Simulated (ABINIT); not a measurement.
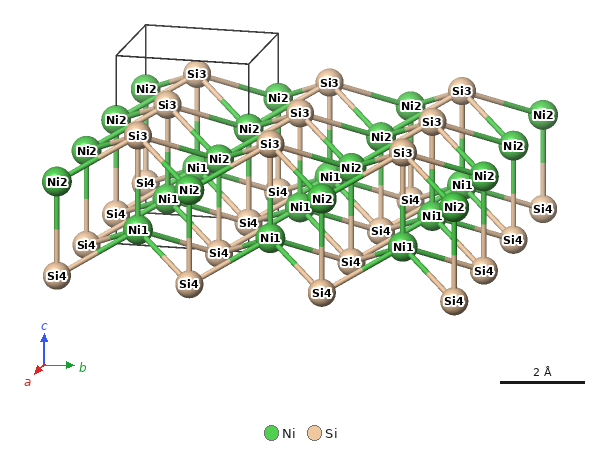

The structure as given in the input (ball-and-stick view of the cell of the calculation, repeated 3 × 3 × 1, seen slightly off an axis; atoms are numbered from 1 in the order of the input). An atom can appear more than once, as a periodic image. Near neighbours in the periodic cell (some may lie outside the picture): Ni has 6 Si at 2.34 to 2.37 Å; Si has 6 Ni at 2.34 to 2.37 Å.

NiSi: single-point calculation (part 1 of 3)

The run: single-point calculation of NiSi (Pmmn, 4 atoms in the cell). Method and program: Kohn-Sham DFT of a periodic cell, PBE, JTH PAW PBE v2.0, spin-polarised (ABINIT 10.8.3).

The structure derives from a Materials Project entry.

What the program printed:
```
.Version 10.8.3 of ABINIT
 Symmetries : space group Pm m n (# 59); Bravais oP (primitive ortho.)
================================================================================
 Values of the parameters that define the memory need of the present run
     intxc =       0    ionmov =       0      iscf =      17    lmnmax =      18
     lnmax =       6     mgfft =      54  mpssoang =       3    mqgrid =    3159
     natom =       4  nloc_mem =       2    nspden =       2   nspinor =       1
    nsppol =       2      nsym =       8    n1xccc =       1    ntypat =       2
    occopt =       3   xclevel =       2
       mpw =        3852          nfft =       69984          nkpt =         100
Pmy_natom=         1
 PAW method is used; the additional fine FFT grid is defined by:
   mgfftf=        64    nfftf =    122880
================================================================================
================================================================================

--------------------------------------------------------------------------------
------------- Echo of variables that govern the present computation ------------
--------------------------------------------------------------------------------
 -outvars: echo values of preprocessed input variables --------
            acell      1.0000000000E+00  1.0000000000E+00  1.0000000000E+00 Bohr
              amu      5.86900000E+01  2.80855000E+01
          chkprim           0
      chksymtnons           0
             ecut      4.10000000E+01 Hartree
                       outvar_i_n : Printing only first  50 k-points.
              ixc          11
                       outvar_i_n : Printing only first  50 k-points.
         kptrlatt        9    0    0      0    8    0      0    0    6
          kptrlen      4.95913350E+01
            natom           4
            nband          27
            ngfft          36      36      54
          ngfftdg          40      48      64
             nkpt         100
           nspden           2
           nsppol           2
            nstep         100
             nsym           8
           ntypat           2
                       prtocc : prtvol=0, do not print more k-points.
                       1.000000  1.000000  1.000000  1.000000  1.000000  1.000000
                       1.000000  1.000000  1.000000  1.000000  1.000000  1.000000
                       1.000000  1.000000  1.000000  1.000000  1.000000  1.000000
                       1.000000  1.000000  1.000000  1.000000  0.000000  0.000000
                       0.000000  0.000000  0.000000
                       1.000000  1.000000  1.000000  1.000000  1.000000  1.000000
                       1.000000  1.000000  1.000000  1.000000  1.000000  1.000000
                       1.000000  1.000000  1.000000  1.000000  1.000000  1.000000
                       1.000000  1.000000  1.000000  1.000000  0.000000  0.000000
                       0.000000  0.000000  0.000000
                       1.000000  1.000000  1.000000  1.000000  1.000000  1.000000
                       1.000000  1.000000  1.000000  1.000000  1.000000  1.000000
                       1.000000  1.000000  1.000000  1.000000  1.000000  1.000000
                       1.000000  1.000000  1.000000  1.000000  0.000000  0.000000
                       0.000000  0.000000  0.000000
                       1.000000  1.000000  1.000000  1.000000  1.000000  1.000000
                       1.000000  1.000000  1.000000  1.000000  1.000000  1.000000
                       1.000000  1.000000  1.000000  1.000000  1.000000  1.000000
                       1.000000  1.000000  1.000000  1.000000  0.000000  0.000000
                       0.000000  0.000000  0.000000
                       1.000000  1.000000  1.000000  1.000000  1.000000  1.000000
                       1.000000  1.000000  1.000000  1.000000  1.000000  1.000000
                       1.000000  1.000000  1.000000  1.000000  1.000000  1.000000
                       1.000000  1.000000  1.000000  1.000000  0.000000  0.000000
                       0.000000  0.000000  0.000000
                       1.000000  1.000000  1.000000  1.000000  1.000000  1.000000
                       1.000000  1.000000  1.000000  1.000000  1.000000  1.000000
                       1.000000  1.000000  1.000000  1.000000  1.000000  1.000000
                       1.000000  1.000000  1.000000  1.000000  0.000000  0.000000
                       0.000000  0.000000  0.000000
                       1.000000  1.000000  1.000000  1.000000  1.000000  1.000000
                       1.000000  1.000000  1.000000  1.000000  1.000000  1.000000
                       1.000000  1.000000  1.000000  1.000000  1.000000  1.000000
                       1.000000  1.000000  1.000000  1.000000  0.000000  0.000000
                       0.000000  0.000000  0.000000
                       1.000000  1.000000  1.000000  1.000000  1.000000  1.000000
                       1.000000  1.000000  1.000000  1.000000  1.000000  1.000000
                       1.000000  1.000000  1.000000  1.000000  1.000000  1.000000
                       1.000000  1.000000  1.000000  1.000000  0.000000  0.000000
                       0.000000  0.000000  0.000000
                       1.000000  1.000000  1.000000  1.000000  1.000000  1.000000
                       1.000000  1.000000  1.000000  1.000000  1.000000  1.000000
                       1.000000  1.000000  1.000000  1.000000  1.000000  1.000000
                       1.000000  1.000000  1.000000  1.000000  0.000000  0.000000
                       0.000000  0.000000  0.000000
                       1.000000  1.000000  1.000000  1.000000  1.000000  1.000000
                       1.000000  1.000000  1.000000  1.000000  1.000000  1.000000
                       1.000000  1.000000  1.000000  1.000000  1.000000  1.000000
                       1.000000  1.000000  1.000000  1.000000  0.000000  0.000000
                       0.000000  0.000000  0.000000
                       1.000000  1.000000  1.000000  1.000000  1.000000  1.000000
                       1.000000  1.000000  1.000000  1.000000  1.000000  1.000000
                       1.000000  1.000000  1.000000  1.000000  1.000000  1.000000
                       1.000000  1.000000  1.000000  1.000000  0.000000  0.000000
                       0.000000  0.000000  0.000000
                       1.000000  1.000000  1.000000  1.000000  1.000000  1.000000
                       1.000000  1.000000  1.000000  1.000000  1.000000  1.000000
                       1.000000  1.000000  1.000000  1.000000  1.000000  1.000000
                       1.000000  1.000000  1.000000  1.000000  0.000000  0.000000
                       0.000000  0.000000  0.000000
                       1.000000  1.000000  1.000000  1.000000  1.000000  1.000000
                       1.000000  1.000000  1.000000  1.000000  1.000000  1.000000
                       1.000000  1.000000  1.000000  1.000000  1.000000  1.000000
                       1.000000  1.000000  1.000000  1.000000  0.000000  0.000000
                       0.000000  0.000000  0.000000
                       1.000000  1.000000  1.000000  1.000000  1.000000  1.000000
                       1.000000  1.000000  1.000000  1.000000  1.000000  1.000000
                       1.000000  1.000000  1.000000  1.000000  1.000000  1.000000
                       1.000000  1.000000  1.000000  1.000000  0.000000  0.000000
                       0.000000  0.000000  0.000000
                       1.000000  1.000000  1.000000  1.000000  1.000000  1.000000
                       1.000000  1.000000  1.000000  1.000000  1.000000  1.000000
                       1.000000  1.000000  1.000000  1.000000  1.000000  1.000000
                       1.000000  1.000000  1.000000  1.000000  0.000000  0.000000
                       0.000000  0.000000  0.000000
                       1.000000  1.000000  1.000000  1.000000  1.000000  1.000000
                       1.000000  1.000000  1.000000  1.000000  1.000000  1.000000
                       1.000000  1.000000  1.000000  1.000000  1.000000  1.000000
                       1.000000  1.000000  1.000000  1.000000  0.000000  0.000000
                       0.000000  0.000000  0.000000
                       1.000000  1.000000  1.000000  1.000000  1.000000  1.000000
                       1.000000  1.000000  1.000000  1.000000  1.000000  1.000000
                       1.000000  1.000000  1.000000  1.000000  1.000000  1.000000
                       1.000000  1.000000  1.000000  1.000000  0.000000  0.000000
                       0.000000  0.000000  0.000000
                       1.000000  1.000000  1.000000  1.000000  1.000000  1.000000
                       1.000000  1.000000  1.000000  1.000000  1.000000  1.000000
                       1.000000  1.000000  1.000000  1.000000  1.000000  1.000000
                       1.000000  1.000000  1.000000  1.000000  0.000000  0.000000
                       0.000000  0.000000  0.000000
                       1.000000  1.000000  1.000000  1.000000  1.000000  1.000000
                       1.000000  1.000000  1.000000  1.000000  1.000000  1.000000
                       1.000000  1.000000  1.000000  1.000000  1.000000  1.000000
                       1.000000  1.000000  1.000000  1.000000  0.000000  0.000000
                       0.000000  0.000000  0.000000
                       1.000000  1.000000  1.000000  1.000000  1.000000  1.000000
                       1.000000  1.000000  1.000000  1.000000  1.000000  1.000000
                       1.000000  1.000000  1.000000  1.000000  1.000000  1.000000
                       1.000000  1.000000  1.000000  1.000000  0.000000  0.000000
                       0.000000  0.000000  0.000000
                       1.000000  1.000000  1.000000  1.000000  1.000000  1.000000
                       1.000000  1.000000  1.000000  1.000000  1.000000  1.000000
                       1.000000  1.000000  1.000000  1.000000  1.000000  1.000000
                       1.000000  1.000000  1.000000  1.000000  0.000000  0.000000
                       0.000000  0.000000  0.000000
                       1.000000  1.000000  1.000000  1.000000  1.000000  1.000000
                       1.000000  1.000000  1.000000  1.000000  1.000000  1.000000
                       1.000000  1.000000  1.000000  1.000000  1.000000  1.000000
                       1.000000  1.000000  1.000000  1.000000  0.000000  0.000000
                       0.000000  0.000000  0.000000
                       1.000000  1.000000  1.000000  1.000000  1.000000  1.000000
                       1.000000  1.000000  1.000000  1.000000  1.000000  1.000000
                       1.000000  1.000000  1.000000  1.000000  1.000000  1.000000
                       1.000000  1.000000  1.000000  1.000000  0.000000  0.000000
                       0.000000  0.000000  0.000000
                       1.000000  1.000000  1.000000  1.000000  1.000000  1.000000
                       1.000000  1.000000  1.000000  1.000000  1.000000  1.000000
                       1.000000  1.000000  1.000000  1.000000  1.000000  1.000000
                       1.000000  1.000000  1.000000  1.000000  0.000000  0.000000
                       0.000000  0.000000  0.000000
                       1.000000  1.000000  1.000000  1.000000  1.000000  1.000000
                       1.000000  1.000000  1.000000  1.000000  1.000000  1.000000
                       1.000000  1.000000  1.000000  1.000000  1.000000  1.000000
                       1.000000  1.000000  1.000000  1.000000  0.000000  0.000000
                       0.000000  0.000000  0.000000
                       1.000000  1.000000  1.000000  1.000000  1.000000  1.000000
                       1.000000  1.000000  1.000000  1.000000  1.000000  1.000000
                       1.000000  1.000000  1.000000  1.000000  1.000000  1.000000
                       1.000000  1.000000  1.000000  1.000000  0.000000  0.000000
                       0.000000  0.000000  0.000000
                       1.000000  1.000000  1.000000  1.000000  1.000000  1.000000
                       1.000000  1.000000  1.000000  1.000000  1.000000  1.000000
                       1.000000  1.000000  1.000000  1.000000  1.000000  1.000000
                       1.000000  1.000000  1.000000  1.000000  0.000000  0.000000
                       0.000000  0.000000  0.000000
                       1.000000  1.000000  1.000000  1.000000  1.000000  1.000000
                       1.000000  1.000000  1.000000  1.000000  1.000000  1.000000
                       1.000000  1.000000  1.000000  1.000000  1.000000  1.000000
                       1.000000  1.000000  1.000000  1.000000  0.000000  0.000000
                       0.000000  0.000000  0.000000
                       1.000000  1.000000  1.000000  1.000000  1.000000  1.000000
                       1.000000  1.000000  1.000000  1.000000  1.000000  1.000000
                       1.000000  1.000000  1.000000  1.000000  1.000000  1.000000
                       1.000000  1.000000  1.000000  1.000000  0.000000  0.000000
                       0.000000  0.000000  0.000000
                       1.000000  1.000000  1.000000  1.000000  1.000000  1.000000
                       1.000000  1.000000  1.000000  1.000000  1.000000  1.000000
                       1.000000  1.000000  1.000000  1.000000  1.000000  1.000000
                       1.000000  1.000000  1.000000  1.000000  0.000000  0.000000
                       0.000000  0.000000  0.000000
                       1.000000  1.000000  1.000000  1.000000  1.000000  1.000000
                       1.000000  1.000000  1.000000  1.000000  1.000000  1.000000
                       1.000000  1.000000  1.000000  1.000000  1.000000  1.000000
                       1.000000  1.000000  1.000000  1.000000  0.000000  0.000000
                       0.000000  0.000000  0.000000
                       1.000000  1.000000  1.000000  1.000000  1.000000  1.000000
                       1.000000  1.000000  1.000000  1.000000  1.000000  1.000000
                       1.000000  1.000000  1.000000  1.000000  1.000000  1.000000
                       1.000000  1.000000  1.000000  1.000000  0.000000  0.000000
                       0.000000  0.000000  0.000000
                       1.000000  1.000000  1.000000  1.000000  1.000000  1.000000
                       1.000000  1.000000  1.000000  1.000000  1.000000  1.000000
                       1.000000  1.000000  1.000000  1.000000  1.000000  1.000000
                       1.000000  1.000000  1.000000  1.000000  0.000000  0.000000
                       0.000000  0.000000  0.000000
                       1.000000  1.000000  1.000000  1.000000  1.000000  1.000000
                       1.000000  1.000000  1.000000  1.000000  1.000000  1.000000
                       1.000000  1.000000  1.000000  1.000000  1.000000  1.000000
                       1.000000  1.000000  1.000000  1.000000  0.000000  0.000000
                       0.000000  0.000000  0.000000
                       1.000000  1.000000  1.000000  1.000000  1.000000  1.000000
                       1.000000  1.000000  1.000000  1.000000  1.000000  1.000000
                       1.000000  1.000000  1.000000  1.000000  1.000000  1.000000
                       1.000000  1.000000  1.000000  1.000000  0.000000  0.000000
                       0.000000  0.000000  0.000000
                       1.000000  1.000000  1.000000  1.000000  1.000000  1.000000
                       1.000000  1.000000  1.000000  1.000000  1.000000  1.000000
                       1.000000  1.000000  1.000000  1.000000  1.000000  1.000000
                       1.000000  1.000000  1.000000  1.000000  0.000000  0.000000
                       0.000000  0.000000  0.000000
                       1.000000  1.000000  1.000000  1.000000  1.000000  1.000000
                       1.000000  1.000000  1.000000  1.000000  1.000000  1.000000
                       1.000000  1.000000  1.000000  1.000000  1.000000  1.000000
                       1.000000  1.000000  1.000000  1.000000  0.000000  0.000000
                       0.000000  0.000000  0.000000
                       1.000000  1.000000  1.000000  1.000000  1.000000  1.000000
                       1.000000  1.000000  1.000000  1.000000  1.000000  1.000000
                       1.000000  1.000000  1.000000  1.000000  1.000000  1.000000
                       1.000000  1.000000  1.000000  1.000000  0.000000  0.000000
                       0.000000  0.000000  0.000000
                       1.000000  1.000000  1.000000  1.000000  1.000000  1.000000
                       1.000000  1.000000  1.000000  1.000000  1.000000  1.000000
                       1.000000  1.000000  1.000000  1.000000  1.000000  1.000000
                       1.000000  1.000000  1.000000  1.000000  0.000000  0.000000
                       0.000000  0.000000  0.000000
                       1.000000  1.000000  1.000000  1.000000  1.000000  1.000000
                       1.000000  1.000000  1.000000  1.000000  1.000000  1.000000
                       1.000000  1.000000  1.000000  1.000000  1.000000  1.000000
                       1.000000  1.000000  1.000000  1.000000  0.000000  0.000000
                       0.000000  0.000000  0.000000
                       1.000000  1.000000  1.000000  1.000000  1.000000  1.000000
                       1.000000  1.000000  1.000000  1.000000  1.000000  1.000000
                       1.000000  1.000000  1.000000  1.000000  1.000000  1.000000
                       1.000000  1.000000  1.000000  1.000000  0.000000  0.000000
                       0.000000  0.000000  0.000000
                       1.000000  1.000000  1.000000  1.000000  1.000000  1.000000
                       1.000000  1.000000  1.000000  1.000000  1.000000  1.000000
                       1.000000  1.000000  1.000000  1.000000  1.000000  1.000000
                       1.000000  1.000000  1.000000  1.000000  0.000000  0.000000
                       0.000000  0.000000  0.000000
                       1.000000  1.000000  1.000000  1.000000  1.000000  1.000000
                       1.000000  1.000000  1.000000  1.000000  1.000000  1.000000
                       1.000000  1.000000  1.000000  1.000000  1.000000  1.000000
                       1.000000  1.000000  1.000000  1.000000  0.000000  0.000000
                       0.000000  0.000000  0.000000
                       1.000000  1.000000  1.000000  1.000000  1.000000  1.000000
                       1.000000  1.000000  1.000000  1.000000  1.000000  1.000000
                       1.000000  1.000000  1.000000  1.000000  1.000000  1.000000
                       1.000000  1.000000  1.000000  1.000000  0.000000  0.000000
                       0.000000  0.000000  0.000000
                       1.000000  1.000000  1.000000  1.000000  1.000000  1.000000
                       1.000000  1.000000  1.000000  1.000000  1.000000  1.000000
                       1.000000  1.000000  1.000000  1.000000  1.000000  1.000000
                       1.000000  1.000000  1.000000  1.000000  0.000000  0.000000
                       0.000000  0.000000  0.000000
                       1.000000  1.000000  1.000000  1.000000  1.000000  1.000000
                       1.000000  1.000000  1.000000  1.000000  1.000000  1.000000
                       1.000000  1.000000  1.000000  1.000000  1.000000  1.000000
                       1.000000  1.000000  1.000000  1.000000  0.000000  0.000000
                       0.000000  0.000000  0.000000
                       1.000000  1.000000  1.000000  1.000000  1.000000  1.000000
                       1.000000  1.000000  1.000000  1.000000  1.000000  1.000000
                       1.000000  1.000000  1.000000  1.000000  1.000000  1.000000
                       1.000000  1.000000  1.000000  1.000000  0.000000  0.000000
                       0.000000  0.000000  0.000000
                       1.000000  1.000000  1.000000  1.000000  1.000000  1.000000
                       1.000000  1.000000  1.000000  1.000000  1.000000  1.000000
```

A run of the PBE single point behind this (4 atoms in its input) needed 10 min on 4 MPI ranks of Arm Neoverse V1. The command was `mpirun --bind-to none -np 4 abinit run.abi > log 2>&1`. The host was shared with other jobs, which can slow a run.
